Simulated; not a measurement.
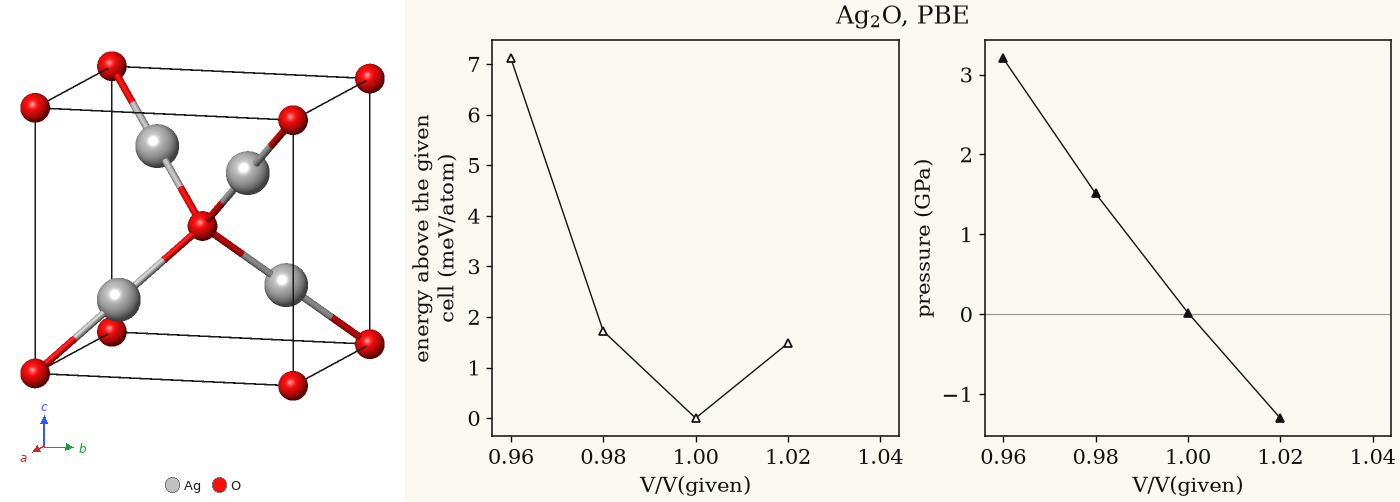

Plotted: energy above the given cell and pressure against V/V(given) for Ag₂O, space group Pn-3m (No. 224). The conventional cell is drawn beside the plot.

Cell as given: a = 4.812 Å, b = 4.812 Å, c = 4.812 Å, α = 90.00°, β = 90.00°, γ = 90.00°; 6 atoms.

Computed with an electronic-structure code: plane-wave density functional theory, PAW datasets, Gaussian smearing 0.05 eV: equation of state, the given cell scaled in volume with shape and atoms relaxed at each volume (as far as symmetry leaves them free); third-order Birch-Murnaghan fit. Level: PBE, no spin polarisation.

- PAW set: soft_2
- wave cutoff: 420 eV
- k mesh: 6×6×6

V(given) is 18.57 Å³/atom.

The point at V/V(given) 1.04 is left out of the plot. What does the calculation give there?

```
V/V(given)  energy above the given cell (meV/atom)  pressure (GPa)
      1.04                                    5.91          -2.468
```

Run times: 5 of the runs behind this (PBE single point; inputs of 6 atoms) needed 1.6 to 23 s of wall time each (median 2 s), on 4 threads of Arm Neoverse V1. The hosts were shared with other jobs. The program was a development build.
